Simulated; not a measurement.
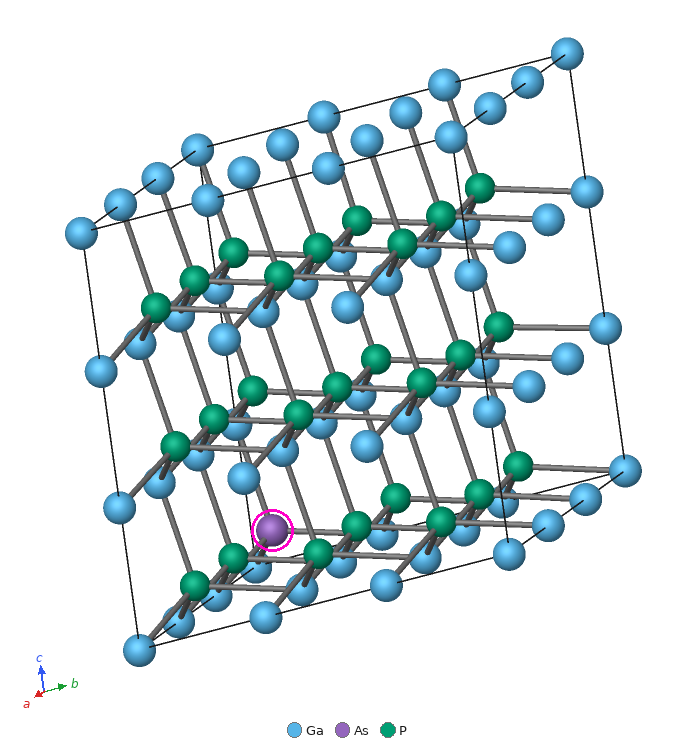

We look at a ball-and-stick model of the crystal slightly off an axis. Atoms at the boundary of the simulation cell (the box) are drawn once for each face, edge or corner they touch.

Cell parameters: a = 11.56 Å, b = 11.56 Å, c = 11.56 Å, α = 60.00°, β = 60.00°, γ = 60.00°.

Connected in the drawing: As–Ga up to 3.05 Å, Ga–P up to 2.97 Å (cut-off distances).

The composition is Ga27AsP26.

Question: State the lattice type.

Answer: Face-centred cubic.

Question: Give the element and the coordination of the marked atom.

Answer: It is the only arsenic atom in the cell, bonded to four Ga in a tetrahedral arrangement at about 2.4 Å.

Question: What does the coordination shell of P look like?

Answer: Four Ga in a tetrahedral arrangement at about 2.4 Å.

Question: What is the topology of the bonding, in broad terms?

Answer: The bonds build a three-dimensional framework.

The model was built from a structure as deposited in the Crystallography Open Database, repeated into a supercell with a point defect put in. The atoms were relaxed in a fixed cell with DFT, PBE, plane-wave PAW, scalar-relativistic, frozen cores.

Time and hardware: the run behind this (54 atoms in its input) took 79 s of wall time on 4 threads of Intel Xeon 6975P-C (Granite Rapids), with a peak memory of 6.5 GiB. The command was `dft run input.yaml --threads 4 --pin off --max-ram 8192MiB --backend cpu --events-out ev --progress --plain --runs-dir out`. The host was shared, and the program was a development build.
